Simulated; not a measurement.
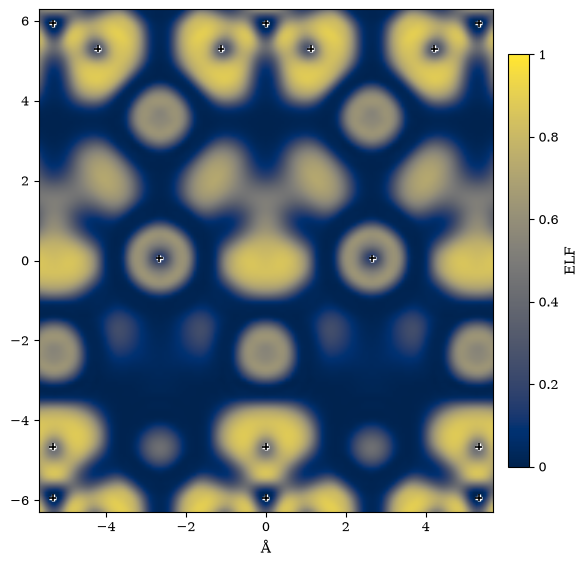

The electron localisation function on a plane through atoms (crosses mark nuclei in the plane).

Method: DFT, PBE, plane waves, PAW.

Candidates:
A. Na$_{2}$CO$_{3}$, a = 8.96 Å, b = 5.33 Å, c = 6.16 Å, α = 90.00°, β = 102.05°, γ = 90.00°. Space group C2/m; a structure from a database of computed crystals, not necessarily the ambient phase; started from the database structure prototype, which need not be the ambient phase.
B. As$_{2}$S$_{3}$, a = 4.28 Å, b = 9.63 Å, c = 12.19 Å, α = 90.00°, β = 110.04°, γ = 90.00°. Space group P2₁/c; a structure from a database of computed crystals, not necessarily the ambient phase; started from the database structure prototype, which need not be the ambient phase; not relaxed (largest force 0.3 eV/Å); computed pressure about 3 GPa in this cell.
C. NbInO$_{4}$, a = 4.86 Å, b = 5.80 Å, c = 5.15 Å, α = 90.00°, β = 91.02°, γ = 90.00°. Space group P2/c; a structure from a database of computed crystals, not necessarily the ambient phase; started from the database structure prototype, which need not be the ambient phase; computed pressure about 5 GPa in this cell.

Question: Which system is this?

Answer: Candidate A: Na$_{2}$CO$_{3}$ on the (101) plane of the conventional cell, which holds Na, C and O. C–O (1.30 Å): the ELF peaks at about 0.85 between the atoms.

Wall time of the runs: PBE band structure (2 runs, 12 to 20 atoms), 13 to 21 s each; PBE relaxation (12 atoms), 1.9 min. They ran on one NVIDIA H100 GPU, with 2 threads of AMD EPYC 7R13 (Zen 3). This isn't a like-for-like benchmark. The hosts were shared, so the times are rough. The program was a development build.
